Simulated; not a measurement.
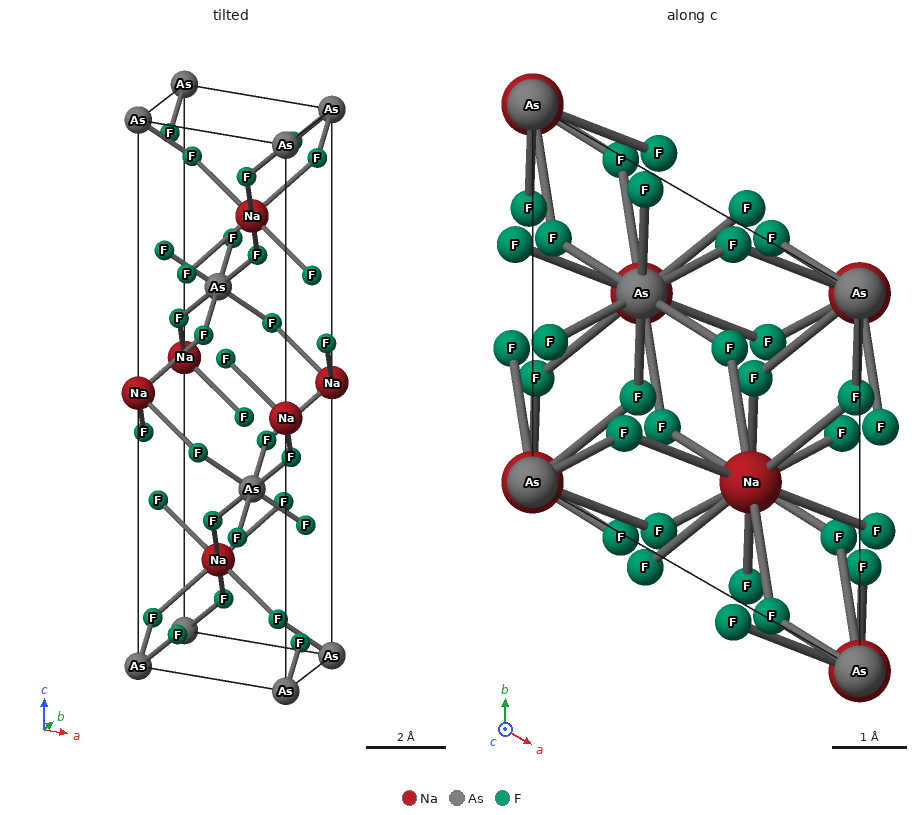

Ball-and-stick representation of a periodic structure, projected slightly off an axis and along the c axis. The conventional unit cell is drawn as a box.

NaAsF6, space group R-3 (No. 148), a = 5.154 Å, b = 5.154 Å, c = 14.151 Å, α = 90.00°, β = 90.00°, γ = 120.00°. The structure comes from a structure listed in the Materials Project. Earlier steps of the study, as a rule a relaxation of our own, may have changed the cell and positions, so they can lie some per cent off the listed ones. It was the input of a calculation with the program.

This one geometry was computed with an electronic-structure code (DFT, plane waves, PAW) at five levels of theory: PBE0, PBE with spin-orbit coupling, PBE, r2SCAN and HSE06. It was relaxed beforehand with r2SCAN.

### Which level gives the highest pressure at this volume, and what does that say about its equilibrium volume?

Highest: PBE with spin-orbit coupling (5.4 GPa) and PBE (5.4 GPa), which points to the largest equilibrium volume. Lowest, with the smallest volume: PBE0 (0.0 GPa), r2SCAN (0.0 GPa) and HSE06 (0.0 GPa). Levels within 0.5 GPa of each other can't be told apart.

### How does the band gap change with the level of theory?

PBE with spin-orbit coupling: a gap of 5.81 eV, indirect; PBE: a gap of 5.81 eV, indirect; r2SCAN: a gap of 6.68 eV, indirect; HSE06: a gap of 8.29 eV, indirect; PBE0: a gap of 9.07 eV, indirect.

### Collect the results in a table.

| level | cutoff (eV) | k-mesh of the run's cell | gap (eV) | pressure (GPa) |
| --- | --- | --- | --- | --- |
| PBE0 | 420 | 4×4×4 | 9.07 | 0.0 |
| PBE with spin-orbit coupling | 420 | 6×6×6 | 5.81 | 5.4 |
| PBE | 420 | 6×6×6 | 5.81 | 5.4 |
| r2SCAN | 500 | 6×6×6 | 6.68 | 0.0 |
| HSE06 | 420 | 4×4×4 | 8.29 | 0.0 |

Gaps are taken on the k-mesh or band path of each run.

Timing: 5 timed runs behind this (inputs of 8 atoms) took 5.6 s to 2.2 min of wall time each (median 37 s), on 4 threads of Arm Neoverse V1. Of these: PBE band structure, 5.6 s; r2SCAN single point, 8.1 s; HSE06 single point, 1.7 min; PBE0 single point, 2.2 min. Launch command: `dft run input.yaml --threads 4 --pin off --max-ram 5529MiB --backend cpu --events-out ev --progress --plain --runs-dir out`. Each time covers all that its run computed. The hosts were shared, and the program was a development build.
